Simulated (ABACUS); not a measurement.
**InTe: 7 runs along one coordinate**

System: InTe (2 atoms in the cell).
Method: Kohn-Sham DFT of a periodic cell, PBE, PseudoDojo NC SR 0.4.1 PBE standard, no spin polarisation (ABACUS 3.10.1).

The 7 runs differ only in the geometry, by an even scaling of the cell at fixed fractional positions. The structure derives from an entry of the Crystallography Open Database.

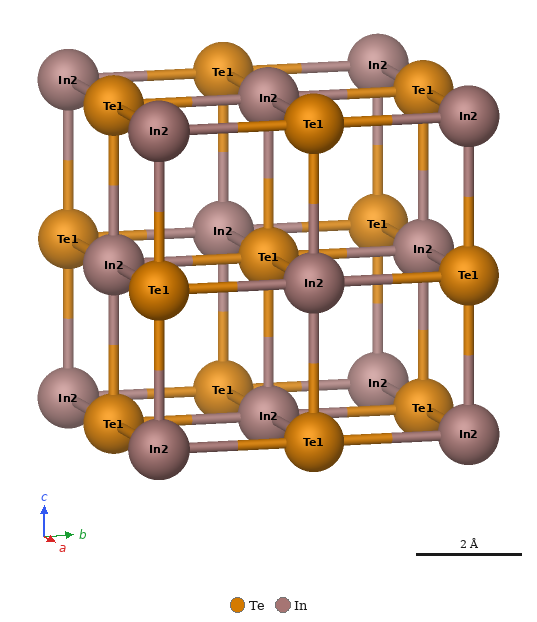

Figure 1. The structure of run 4 (ball-and-stick view of the cell 4 times as large as that of the calculation, set on its symmetry axes, seen slightly off an axis; atoms are numbered from 1 in the order of the input).

## Input of run 4
```
INPUT_PARAMETERS
suffix              InTe
calculation         scf
basis_type          pw
pseudo_dir          ./
symmetry            1
dft_functional      pbe
ecutwfc             83
pseudo_rcut         10
nspin               1
nbands              19
ks_solver           dav
smearing_method     fd
smearing_sigma      0.00367493
scf_thr             1e-08
scf_nmax            100
mixing_type         broyden
mixing_beta         0.7
cal_force           1
cal_stress          1
kpar                4
```

## File STRU of run 4
```
ATOMIC_SPECIES
Te 127.6000 Te.upf
In 114.8180 In.upf

LATTICE_CONSTANT
1.8897261246

LATTICE_VECTORS
0.0000000000 3.0800000000 3.0800000000
3.0800000000 0.0000000000 3.0800000000
3.0800000000 3.0800000000 0.0000000000

ATOMIC_POSITIONS
Direct

Te
0.0
1
0.5000000000 0.5000000000 0.5000000000 1 1 1

In
0.0
1
0.0000000000 0.0000000000 0.0000000000 1 1 1
```

## File KPT of run 4
```
K_POINTS
0
Gamma
8 8 8 0 0 0
```

Command:
```bash
OMP_NUM_THREADS=1 mpirun -np 4 abacus > log
```

Run 6 differs from it as follows:
```diff
-0.0000000000 3.0800000000 3.0800000000
-3.0800000000 0.0000000000 3.0800000000
-3.0800000000 3.0800000000 0.0000000000
+0.0000000000 3.1205309638 3.1205309638
+3.1205309638 0.0000000000 3.1205309638
+3.1205309638 3.1205309638 0.0000000000
```

## Results, with one run withheld

```tsv
run	volume per atom (Å³)	free energy per atom, from the lowest run given (meV)	pressure (GPa)
1	27.465	70.71	6.90
2	28.049	48.13	5.45
3	28.634	30.55	4.16
4	29.218	17.39	3.02
5	29.802	8.18	2.00
6	30.387	?	?
7	30.971	0.00	0.26
```

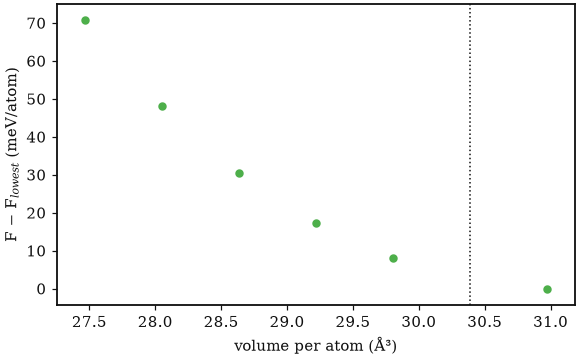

Figure 2. Free energy per atom of the runs given; the dotted line marks run 6.

Fit the runs given and predict run 6.

A cubic polynomial in V^(−2/3) (the Birch–Murnaghan form), fitted to the 6 runs given, misses them by at most 0.02 meV per atom. With x = V^(−2/3) − 0.10598 Å⁻², it reads F = 22.146 + 8930.7 x + 9.1405e+05 x² + 4.3397e+06 x³ (meV per atom). At run 6 it gives 2.51 meV per atom, and the run itself gives 2.51. The slope of the fit gives a pressure −dF/dV of 1.11 GPa there, and the run prints 1.08 GPa. The fit has no minimum inside this range.

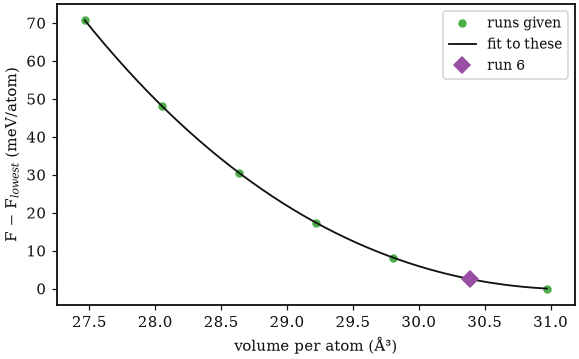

Figure 3. The fit and the withheld run.

## Some lines of the output (run 6)
```
[...]
                          Volume (Bohr^3) = 410.121
                             Volume (A^3) = 60.7736
 E_Fermi        0.7097284940         9.6563515514
 E_Fermi        0.7100923427         9.6613019672
 E_Fermi        0.7094560943         9.6526453631
 E_Fermi        0.7095989327         9.6545887796
 E_Fermi        0.7097173623         9.6562000970
 E_KS(sigma->0) -342.6642922472      -4662.1868756987
 E_Fermi        0.7097516596         9.6566667354
 final etot is -4662.1924253 eV
 EFERMI = 9.6566667354 eV
 TOTAL-PRESSURE: 10.837012 KBAR
 !FINAL_ETOT_IS -4662.1924253064798904 eV
```

Timing: 7 timed runs behind this (PBE equation of state; inputs of 2 atoms) took 9.2 to 13 s of wall time each (median 9.5 s), on 4 MPI ranks of Intel Xeon Platinum 8488C (Sapphire Rapids). The hosts were shared with other jobs, which can slow a run.
